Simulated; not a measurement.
System: zincblende CdSe, space group F-43m (No. 216), 2 atoms in the primitive cell; cubic a = 6.141 Å. Run without spin-orbit coupling: CAM-B3LYP, built-in PAW, 4×4×4 k mesh, 420 eV cutoff, fixed occupations. Run with it: CAM-B3LYP with D4 dispersion, built-in PAW, 4×4×4 k mesh in the self-consistent step, 420 eV cutoff, Fermi-Dirac smearing of 0.01 eV. Neither carries moments.

Without spin-orbit coupling the direct gap is 3.94 eV at Γ.

> What does spin-orbit coupling change near the gap?

The threefold valence top at Γ (six states with spin) splits into a fourfold level on top and a twofold one 0.48 eV below it, the split-off level. The vertical gap goes from 3.94 to 3.78 eV at Γ. A third of the splitting is 0.16 eV, which accounts for the change at Γ: the fourfold level rises by about that much. The smallest gap over all k points computed narrows from 3.94 eV (valence top at Γ, conduction bottom at Γ) to 3.78 eV.

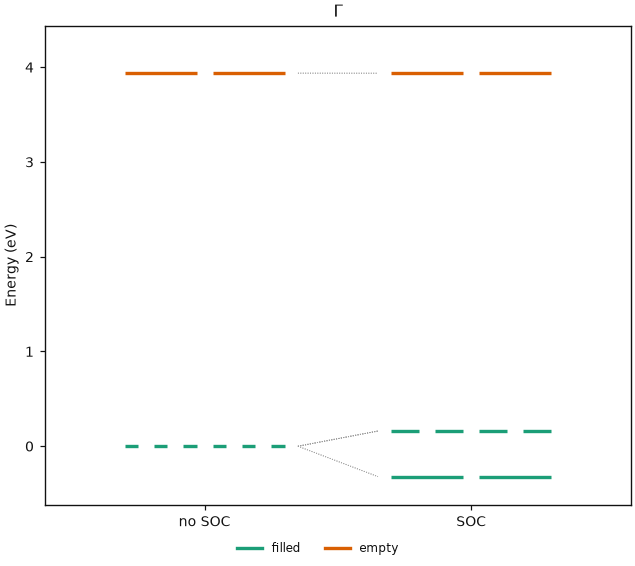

Levels at Γ, each bar one state with spin counted. Zero is the valence top without spin-orbit coupling, and the two sets are aligned on the mean of the six top valence states at Γ.

The k mesh is coarse, so the values aren't converged, least of all with exact exchange. The usual form of CdSe is wurtzite, though both occur. without SOC: the potentials were made for another functional. with SOC: the PAW data sets were made with another functional.

Time and hardware: of two timed runs behind this (inputs of 2 atoms), the shorter needed 29 s of wall time and the longer 2.6 min, on 1 to 2 threads of Arm Neoverse N1 or Arm Neoverse V1. Of these: CAM-B3LYP single point, 29 s on 2 threads. Launch command of the longer: `dft run input.yaml --threads 1 --pin off --max-ram 2560MiB --backend cpu --events-out ev --progress --plain --runs-dir out`. The hosts were shared with other jobs. The program was a development build.
